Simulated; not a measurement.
Geometry relaxation of In₆CoN₆ (part 4 of 4)

In₆CoN₆ (slab, 13 atoms in the cell); DFT r2SCAN, scalar-relativistic, plane waves, PAW, spin-polarised; cutoff 500 eV, 8×5×1 k-mesh, Gaussian smearing of 0.05 eV, collinear spins. The structure derives from an entry of the Crystallography Open Database. The input holds or restrains some coordinates. Forces given for the steps count only the free coordinates. It belongs to a series of runs on one base structure; here: Co put at a top N site.

Geometry of the input (Å; fractional positions):
```
3.5471  0.0000  0.0000
0.0000  5.7228  0.0000
0.0000  0.0000  26.1678
In 0.0000  0.0022  0.3248
N  0.0000  0.6228  0.3248
In 0.5000  0.5022  0.3640
N  0.5000  0.1228  0.3640
In 0.5000  0.0022  0.4422
N  0.5000  0.6228  0.4422
In 0.0000  0.5001  0.4791
N  0.0000  0.1218  0.4802
In 0.0000  0.0036  0.5619
N  0.0000  0.6269  0.5594
In 0.5000  0.4731  0.5880
N  0.5000  0.1187  0.5970
Co 0.5000  0.1187  0.6727
```

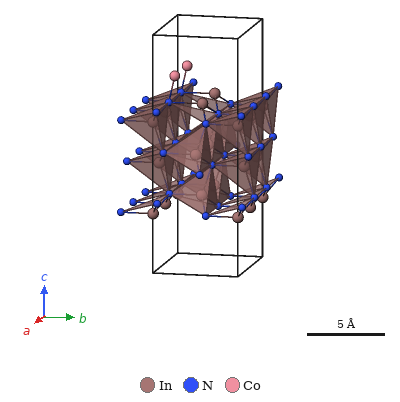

The geometry at step 8 of the log (polyhedral view of the 2 × 1 repeat of the cell, with the vacuum cut short, seen slightly off an axis; polyhedra are completed across the faces of the cell).

Trajectory as extended XYZ, continued
```
13
Lattice="3.5471 0.0000 0.0000 0.0000 5.7228 0.0000 0.0000 0.0000 26.1678" Properties=species:S:1:pos:R:3:forces:R:3 step=7 energy=-41106.72362
In    0.0000    0.0124    8.5000    0.0000  -1.5195   0.8982
N     0.0000    3.5643    8.5000    0.0000   0.4981   0.4376
In    1.7736    2.8738    9.5240    0.0000   0.8287  -1.3392
N     1.7736    0.7029    9.5240    0.0000   0.3387  -0.5840
In    1.7736    0.0124   11.5719    0.0000  -0.2642  -0.0260
N     1.7736    3.5643   11.5719    0.0000   0.1170   0.6149
In    0.0000    2.8833   12.5668    0.0000   0.0012  -0.0022
N     0.0000    0.7132   12.5847    0.0000   0.0008   0.0000
In    0.0000    0.0152   14.6271    0.0000  -0.0020   0.0103
N     0.0000    3.5799   14.6566    0.0000  -0.0099   0.0036
In    1.7736    2.9233   15.6582    0.0000   0.0024  -0.0058
N     1.7736    0.6487   15.6311    0.0000  -0.0005  -0.0074
Co    1.7736    1.0605   17.4208    0.0000   0.0090   0.0002
13
Lattice="3.5471 0.0000 0.0000 0.0000 5.7228 0.0000 0.0000 0.0000 26.1678" Properties=species:S:1:pos:R:3:forces:R:3 step=8 energy=-41106.72362
In    0.0000    0.0124    8.5000    0.0000  -1.5195   0.8982
N     0.0000    3.5643    8.5000    0.0000   0.4981   0.4376
In    1.7736    2.8738    9.5240    0.0000   0.8287  -1.3393
N     1.7736    0.7029    9.5240    0.0000   0.3387  -0.5840
In    1.7736    0.0124   11.5719    0.0000  -0.2641  -0.0260
N     1.7736    3.5643   11.5719    0.0000   0.1171   0.6150
In    0.0000    2.8833   12.5668    0.0000   0.0012  -0.0023
N     0.0000    0.7132   12.5847    0.0000   0.0008   0.0000
In    0.0000    0.0152   14.6271    0.0000  -0.0018   0.0100
N     0.0000    3.5799   14.6566    0.0000  -0.0096   0.0037
In    1.7736    2.9233   15.6582    0.0000   0.0028  -0.0061
N     1.7736    0.6487   15.6311    0.0000   0.0005  -0.0069
Co    1.7736    1.0605   17.4208    0.0000   0.0074   0.0000
```

Key numbers

- outcome: converged under the restraints of the input
- electrons treated: 125
- free energy: −41106.7236 eV
- work function, top face: 3.91 eV
- work function, bottom face: 4.36 eV
- Fermi energy: 1.480 eV
- gap on the k-point mesh: none (metallic)
- net moment of the cell: 2.78 μB
- integrated absolute moment: 2.96 μB
- final volume: 531.19 Å³
- work function (upper face): 3.91 eV
- largest force (length of the vector) at the end, held atoms and coordinates included: 1.765 eV/Å
- hardware: 4 threads of Intel Xeon (Granite Rapids), 16 GiB of memory available, shared host
- wall time: 7.2 min (CPU time 28 min)
- peak memory: 3.2 GiB

Remarks

The electronic state found may not be the lowest one. Warnings of the run: the exchange-correlation potential is rough where the density is thin.
